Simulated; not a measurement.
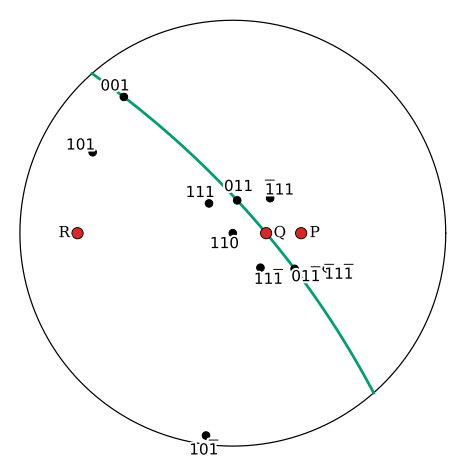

Crystal: TeI, coordinates from a relaxation with the program, DFT PBE, scalar-relativistic, plane waves, PAW. Stereographic projection of plane normals (upper hemisphere) centred on (1 1 0). The drawing is computed from the coordinates (standard cell, symmetry found to 0.002 Å).

a = 17.411 Å, b = 4.277 Å, c = 13.054 Å, α = 90.00°, β = 130.02°, γ = 90.00°.

### Index the poles marked P, Q, R.

P is (−1 1 0), 35.6° from the centre; Q is (0 1 0), 17.8° from the centre; R is (1 0 0), 72.2° from the centre.

### Which zone does the coloured great circle trace?

The zone [1 0 0]: its poles satisfy h = 0.

### What is the angle between the normals of (1 1 1) and (−1 1 0), and what are their d_hkl = 1/|g|?

50.4°; d = 3.537 Å and 4.073 Å.

The PBE cell relaxation behind this (8 atoms in its input) took 17 min of wall time on 2 threads of Arm Neoverse V1. The host was shared with other jobs. The program was a development build.
